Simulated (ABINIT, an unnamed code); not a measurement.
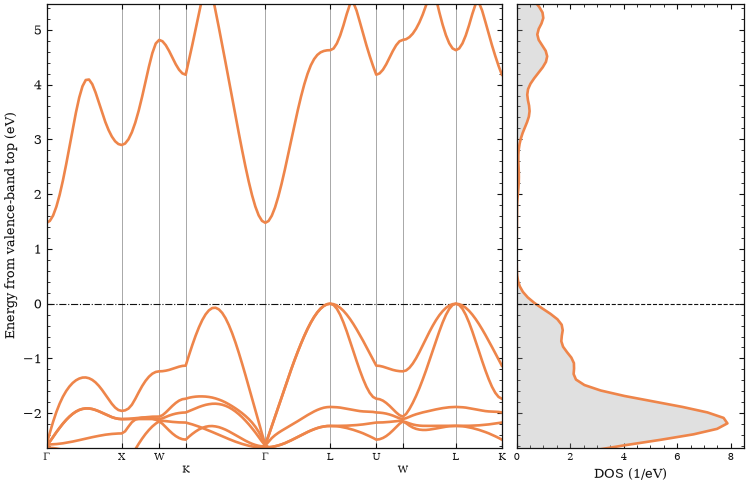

Band structure and density of states. Energies are counted from the top of the valence band. The path runs straight from each named point to the next. The DOS curve is built from the levels of the k mesh with Gaussians 0.55 eV wide, which also blur the band edges; ripples of that width can come from the mesh.

Question: Which of these calculations gave it?
A. BaPbO3, space group Imma (No. 74), 10 atoms in the primitive cell, relaxed with r2SCAN (a = 6.06 Å, b = 6.06 Å, c = 6.05 Å, α = 119.93°, β = 119.93°, γ = 89.56°); PBE
B. rocksalt AgCl, space group Fm-3m (No. 225), 2 atoms in the primitive cell (cubic a = 5.470 Å); r2SCAN
C. TiTa, space group P2/m, close to Cmmm, 2 atoms in the cell (a = 2.79 Å, b = 2.85 Å, c = 4.68 Å, α = 90.00°, β = 90.00°, γ = 109.20°); PBEsol

Answer: B. The material is gapped. The gap along this path is 1.48 eV and indirect, from the valence-band top at L to the conduction-band bottom at Γ; the smallest direct gap is 3.71 eV, between K and Γ. Two bands meet at the valence-band top at L: it is doubly degenerate (spin aside). The direct gaps are 4.85 eV at X, 5.31 eV at U and 6.05 eV at W. A face-centred cubic lattice: the path Γ–X–W–K–Γ–L–U–W–L–K runs through the special points of its Brillouin zone.

Computed with ABINIT 10.8.3 (patched build): r2SCAN, unnamed-code PAW PBE default generated set, frozen core, no spin polarisation, no spin-orbit coupling, 8×8×8 k mesh, 490 eV cutoff.

The PAW data sets were made with another functional. LDA, GGA and most meta-GGA functionals understate gaps.

Wall time of the runs: PBEsol band structure in the unnamed code (2 atoms), 7.3 s on 2 threads of Intel Xeon at 2.5 GHz (Skylake/Cascade Lake); PBE band structure in the unnamed code (10 atoms), 37 s on 4 threads of Intel Xeon at 2.5 GHz (Skylake/Cascade Lake). The times give a sense of scale, and aren't a controlled comparison. The hosts were shared, and the unnamed code was a development build.
